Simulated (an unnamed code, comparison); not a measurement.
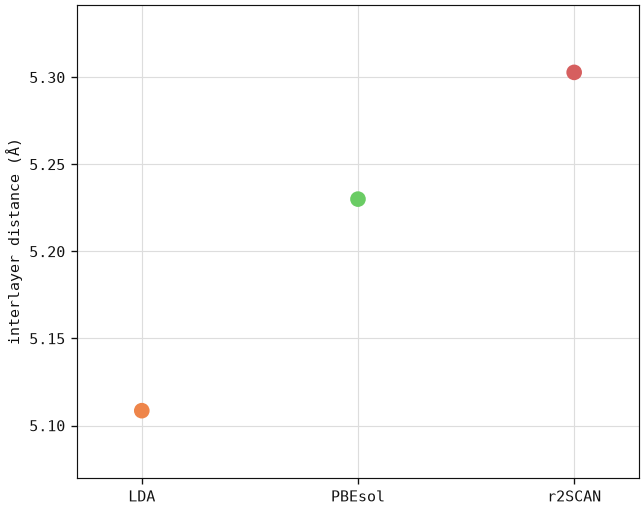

The plot gives the spacing of planes at 1/4 of the repeat across c, the (0 0 4) spacing of KC₈ (stage I intercalation compound), space group Fddd (No. 70) by several levels of theory; the measured value is left out.

Calculation (unnamed code): density functional and related methods for the ideal system with static nuclei, beside a published experiment.

The measurement: X-ray diffraction; spherical graphite intercalated with molten potassium, sealed capillary.

Settings: LDA: 420 eV, k mesh 8×8×8, own relaxed cell; PBEsol: 420 eV, k mesh 8×8×8, own relaxed cell; r2SCAN: 500 eV, k mesh 8×8×8, own relaxed cell.

Question: Where does the measured value lie?

Answer: The measured value is 5.35 Å. Nearest: r2SCAN. From nearest to farthest: r2SCAN 5.303 (−0.9 %); PBEsol 5.230 (−2.2 %); LDA 5.109 (−4.5 %) (values in Å). All levels lie below the measurement.

Keep in mind: about the measurement: temperature not stated; about the measurement and the calculation: same quantity: four graphene layers stack along c in the Fddd cell, so the adjacent-layer spacing is c/4; measured presumably near room temperature, computed with static nuclei.

Notes kept with the whole set of runs made for this paper; some concern runs or levels that aren't shown here:
- Plain PBE (with or without D3, U or spin-orbit coupling) is not among the levels shown.

Wall times with 18 atoms in the input, where recorded: PBEsol single point, 3.5 s; LDA single point, 4 s; r2SCAN single point, 4.8 s; PBEsol cell relaxation, 89 s; LDA cell relaxation, 1.9 min; r2SCAN cell relaxation, 1.9 min. They ran on 8 threads of various Arm Neoverse and Intel Xeon processors. The times give a sense of scale, and aren't a controlled comparison. The hosts were shared, so the times are rough. The unnamed code was a development build.
